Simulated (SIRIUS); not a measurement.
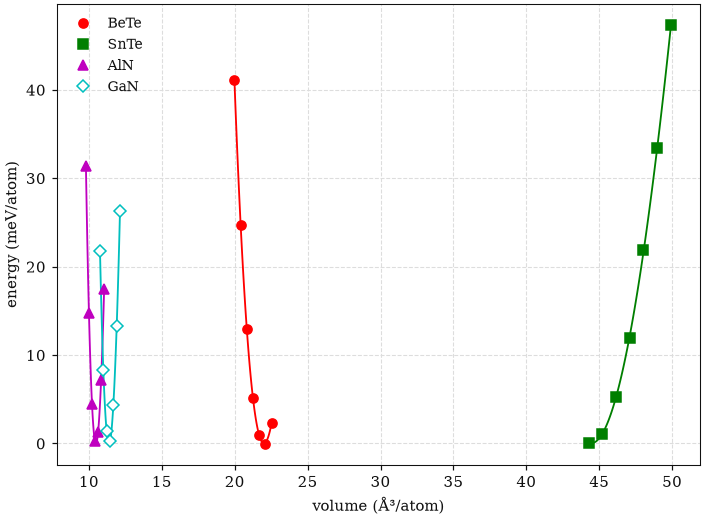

The picture above shows the energy against volume, with one curve for each compound, for AlN, BeTe, GaN and SnTe (all in space group F-43m (No. 216)).

Calculation (SIRIUS 7.12.0): all-electron LAPW DFT, no spin polarisation; energies at scaled volumes of the given cell, shape and fractions fixed, counted from the fit's minimum, third-order Birch-Murnaghan fit. Level: PBEsol.

- occupations: Fermi–Dirac
- smearing width: 0.05 eV
- potentials: all electron FP LAPW

Settings that differ: BeTe: k mesh 8×8×8; SnTe: k mesh 7×7×7; AlN: k mesh 10×10×10; GaN: k mesh 10×10×10.

The numbers behind the figure:

BeTe:
```tsv
volume (Å³/atom)	energy (meV/atom)
19.98	41.10
20.40	24.70
20.83	12.93
21.25	5.09
21.68	0.99
22.10	-0.03
22.53	2.34
```

SnTe:
```tsv
volume (Å³/atom)	energy (meV/atom)
44.27	0.05
45.21	1.09
46.15	5.31
47.09	11.91
48.03	21.88
48.97	33.37
49.92	47.31
```

AlN:
```tsv
volume (Å³/atom)	energy (meV/atom)
9.79	31.42
10.00	14.71
10.21	4.50
10.42	0.26
10.63	1.26
10.83	7.16
11.04	17.47
```

GaN:
```tsv
volume (Å³/atom)	energy (meV/atom)
10.76	21.80
10.99	8.34
11.21	1.36
11.44	0.27
11.67	4.33
11.90	13.23
12.13	26.35
```

Time and hardware: 4 timed runs behind this (PBEsol equation of state; inputs of 2 atoms) took 3.2 to 19 min of wall time each, on one thread of various AMD EPYC, Arm Neoverse and Intel Xeon processors. The hosts were shared with other jobs.
